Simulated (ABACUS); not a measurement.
**NaF: 7 runs along one coordinate**

System: NaF (Fm-3m, 2 atoms in the cell).
Method: Kohn-Sham DFT of a periodic cell, PBE, PseudoDojo NC SR 0.4.1 PBE standard, no spin polarisation (ABACUS 3.10.1).

The 7 runs differ only in the geometry, by an even scaling of the cell at fixed fractional positions. The structure derives from an entry of the Crystallography Open Database.

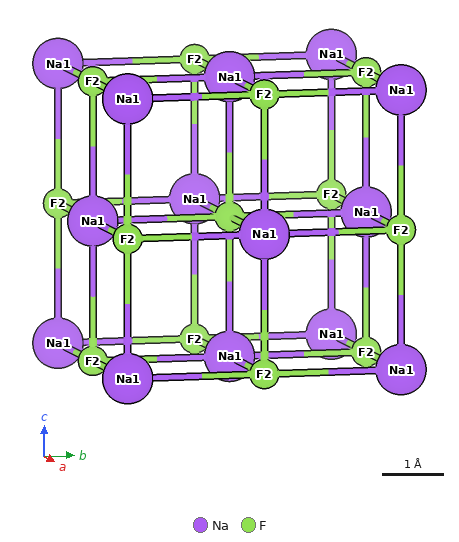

Figure 1. The structure of run 4 (ball-and-stick view of the cell 4 times as large as that of the calculation, set on its symmetry axes, seen slightly off an axis; atoms are numbered from 1 in the order of the input).

## Input of run 4
```
INPUT_PARAMETERS
suffix              NaF
calculation         scf
basis_type          pw
pseudo_dir          ./
symmetry            1
dft_functional      pbe
ecutwfc             89
pseudo_rcut         10
nspin               1
nbands              12
ks_solver           dav
smearing_method     fd
smearing_sigma      0.00367493
scf_thr             1e-08
scf_nmax            100
mixing_type         broyden
mixing_beta         0.7
cal_force           1
cal_stress          1
kpar                4
```

## File STRU of run 4
```
ATOMIC_SPECIES
Na 22.9898 Na.upf
F 18.9984 F.upf

LATTICE_CONSTANT
1.8897261246

LATTICE_VECTORS
0.0000000000 2.3200000000 2.3200000000
2.3200000000 0.0000000000 2.3200000000
2.3200000000 2.3200000000 0.0000000000

ATOMIC_POSITIONS
Direct

Na
0.0
1
0.0000000000 0.0000000000 0.0000000000 1 1 1

F
0.0
1
0.5000000000 0.5000000000 0.5000000000 1 1 1
```

## File KPT of run 4
```
K_POINTS
0
Gamma
10 10 10 0 0 0
```

Command:
```bash
OMP_NUM_THREADS=1 mpirun -np 4 abacus > log
```

Run 3 differs from it as follows:
```diff
-0.0000000000 2.3200000000 2.3200000000
-2.3200000000 0.0000000000 2.3200000000
-2.3200000000 2.3200000000 0.0000000000
+0.0000000000 2.3044290610 2.3044290610
+2.3044290610 0.0000000000 2.3044290610
+2.3044290610 2.3044290610 0.0000000000
```

## Results, with one run withheld

```csv
run,volume per atom (Å³),"free energy per atom, from the lowest run given (meV)",pressure (GPa),gap on the mesh (eV)
1,11.738,19.93,5.64,6.67
2,11.988,12.22,4.24,6.55
3,12.237,?,?,?
4,12.487,2.78,1.86,6.32
5,12.737,0.64,0.85,6.21
6,12.987,0.00,−0.05,6.11
7,13.236,0.70,−0.87,6.01
```

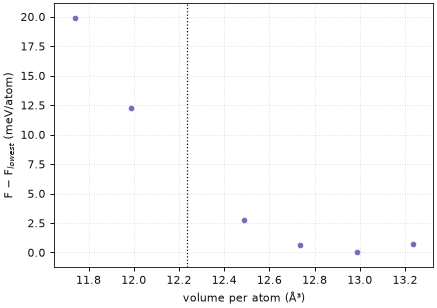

Figure 2. Free energy per atom of the runs given; the dotted line marks run 3.

Estimate the energy of run 3 from the others.

A cubic polynomial in V^(−2/3) (the Birch–Murnaghan form), fitted to the 6 runs given, misses them by under 0.01 meV per atom. With x = V^(−2/3) − 0.18556 Å⁻², it reads F = 2.5119 + 1128 x + 1.2721e+05 x² + 1.5518e+05 x³ (meV per atom). At run 3 it gives 6.59 meV per atom, and the run itself gives 6.57. The slope of the fit gives a pressure −dF/dV of 3.01 GPa there, and the run prints 2.99 GPa. The fit has its minimum at 12.977 Å³ per atom, where V d²F/dV² gives 45 GPa: the bulk modulus at this level, since symmetry fixes the shape and the positions. The gap on the mesh goes, without turning, from 6.67 eV in run 1 to 6.01 eV in run 7; run 3 has 6.43 eV. These are gaps of this functional on this mesh, which can miss the band edges; they aren't the measured gap.

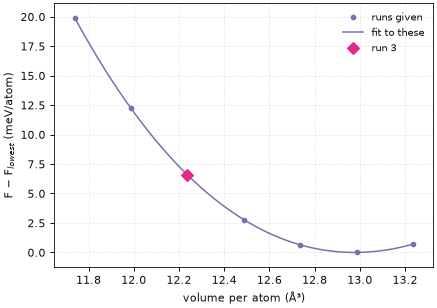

Figure 3. The fit and the withheld run.

## Some lines of the output (run 3)
```
[...]
       total electron number of element F = 7
 E_Fermi        0.3880916272         5.2802574758
 E_Fermi        0.3846321756         5.2331892227
 E_Fermi        0.3871405974         5.2673180511
 E_Fermi        0.3913561023         5.3246729379
 E_Fermi        0.3911529981         5.3219095641
 E_Fermi        0.3912804387         5.3236434820
 E_Fermi        0.3913286189         5.3242990078
 E_KS(sigma->0) -140.9662332357      -1917.9439976023
 E_Fermi        0.3913322086         5.3243478485
 final etot is -1917.9439976 eV
 EFERMI = 5.3243478485 eV
 TOTAL-PRESSURE: 29.886944 KBAR
 !FINAL_ETOT_IS -1917.9439976023234067 eV
```

Time and hardware: 7 timed runs behind this (PBE equation of state; inputs of 2 atoms) took 5 to 5.5 s of wall time each (median 5.2 s), on 4 MPI ranks of Intel Xeon 6975P-C (Granite Rapids). The hosts were shared with other jobs, which can slow a run.
